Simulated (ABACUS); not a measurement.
## Energy of BaF₂ along an even scaling of the cell

System: BaF₂ (P6₃/mmc, 6 atoms in the cell).
Method: Kohn-Sham DFT of a periodic cell, PBEsol, PseudoDojo NC SR 0.4.1 PBEsol standard, no spin polarisation (ABACUS 3.10.1).

The 7 runs differ only in the geometry, by an even scaling of the cell at fixed fractional positions. The structure derives from a Materials Project entry.

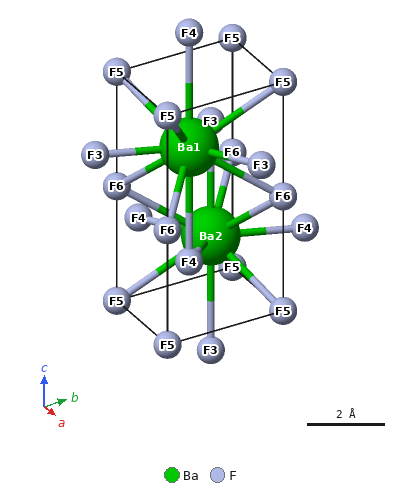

Figure 1. The structure of run 4 (ball-and-stick view of the cell of the calculation, seen slightly off an axis; bonded neighbours outside the cell are drawn too; atoms are numbered from 1 in the order of the input). An atom can appear more than once, as a periodic image.

## Input file of run 4
```
INPUT_PARAMETERS
suffix              BaF2
calculation         scf
basis_type          pw
pseudo_dir          ./
symmetry            1
dft_functional      pbesol
ecutwfc             84
pseudo_rcut         7
nspin               1
nbands              29
ks_solver           dav
smearing_method     fd
smearing_sigma      0.00367493
scf_thr             1e-08
scf_nmax            100
mixing_type         broyden
mixing_beta         0.7
cal_force           1
cal_stress          1
kpar                4
```

## File STRU of run 4
```
ATOMIC_SPECIES
Ba 137.3270 Ba.upf
F 18.9984 F.upf

LATTICE_CONSTANT
1.8897261246

LATTICE_VECTORS
4.4553904660 0.0000000000 0.0000000000
-2.2276952330 3.8584813274 0.0000000000
0.0000000000 0.0000000000 6.2166700000

ATOMIC_POSITIONS
Direct

Ba
0.0
2
0.6666666667 0.3333333333 0.7500000000 1 1 1
0.3333333333 0.6666666667 0.2500000000 1 1 1

F
0.0
4
0.3333333333 0.6666666667 0.7500000000 1 1 1
0.6666666667 0.3333333333 0.2500000000 1 1 1
0.0000000000 0.0000000000 0.0000000000 1 1 1
0.0000000000 0.0000000000 0.5000000000 1 1 1
```

## File KPT of run 4
```
K_POINTS
0
Gamma
7 7 5 0 0 0
```

Command:
```bash
OMP_NUM_THREADS=1 mpirun -np 4 abacus > log
```

Lattice vectors (Å) and fractional positions of run 4:
```
   4.455390    0.000000    0.000000
  -2.227695    3.858481    0.000000
   0.000000    0.000000    6.216670
Ba  0.666667  0.333333  0.750000
Ba  0.333333  0.666667  0.250000
F   0.333333  0.666667  0.750000
F   0.666667  0.333333  0.250000
F   0.000000  0.000000  0.000000
F   0.000000  0.000000  0.500000
```

Run 6 differs from it as follows:
```diff
-4.4553904660 0.0000000000 0.0000000000
--2.2276952330 3.8584813274 0.0000000000
-0.0000000000 0.0000000000 6.2166700000
+4.5140207483 0.0000000000 0.0000000000
+-2.2570103742 3.9092566413 0.0000000000
+0.0000000000 0.0000000000 6.2984776709
```

## Results, with one run withheld

```tsv
run	volume per atom (Å³)	free energy per atom, from the lowest run given (meV)	pressure (GPa)	gap on the mesh (eV)
1	16.743	0.00	−0.42	6.13
2	17.099	2.48	−1.80	6.01
3	17.456	7.83	−3.01	5.89
4	17.812	15.73	−4.08	5.77
5	18.168	25.88	−5.03	5.66
6	18.524	?	?	?
7	18.881	51.85	−6.60	5.44
```

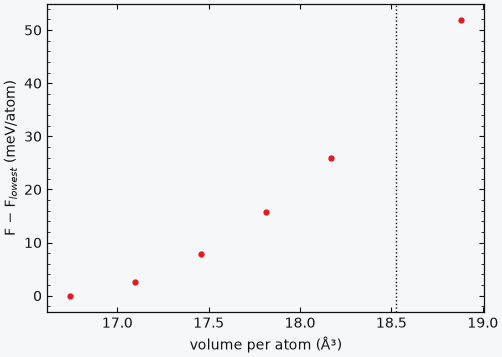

Figure 2. Free energy per atom of the runs given; the dotted line marks run 6.

What should run 6 give?

A cubic polynomial in V^(−2/3) (the Birch–Murnaghan form), fitted to the 6 runs given, misses them by at most 0.01 meV per atom. With x = V^(−2/3) − 0.14740 Å⁻², it reads F = 12.318 − 4119.4 x + 3.3474e+05 x² + 1.0656e+06 x³ (meV per atom). At run 6 it gives 37.98 meV per atom, and the run itself gives 37.99. The slope of the fit gives a pressure −dF/dV of −5.85 GPa there, and the run prints −5.86 GPa. The fit has no minimum inside this range. The gap on the mesh goes, without turning, from 6.13 eV in run 1 to 5.44 eV in run 7; run 6 has 5.55 eV. These are gaps of this functional on this mesh, which can miss the band edges; they aren't the measured gap.

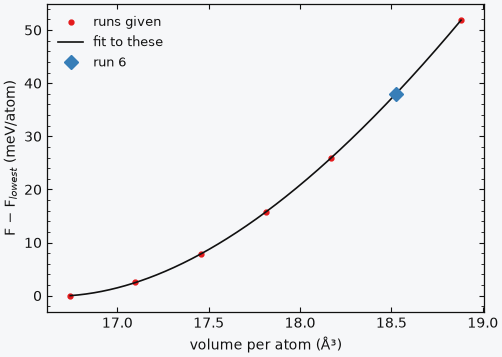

Figure 3. The fit and the withheld run.

## Some lines of the output (run 6)
```
[...]
       total electron number of element F = 28
 E_Fermi        0.4410238056         6.0004367097
 E_Fermi        0.5812919765         7.9088830819
 E_Fermi        0.5385203633         7.3269454297
 E_Fermi        0.6778509179         9.2226348774
 E_Fermi        0.6783324963         9.2291870889
 E_Fermi        0.6786860128         9.2339969268
 E_Fermi        0.6788316779         9.2359788022
 E_KS(sigma->0) -309.8058433175      -4215.1247428136
 E_Fermi        0.6788412228         9.2361086670
 final etot is -4215.1247428 eV
 EFERMI = 9.236108667 eV
 TOTAL-PRESSURE: -58.632140 KBAR
 !FINAL_ETOT_IS -4215.1247428135666269 eV
```

Run times: 7 timed runs behind this (PBEsol equation of state; inputs of 6 atoms) took 21 to 25 s of wall time each (median 21 s), on 4 MPI ranks of Intel Xeon 6975P-C (Granite Rapids). The hosts were shared with other jobs, which can slow a run.
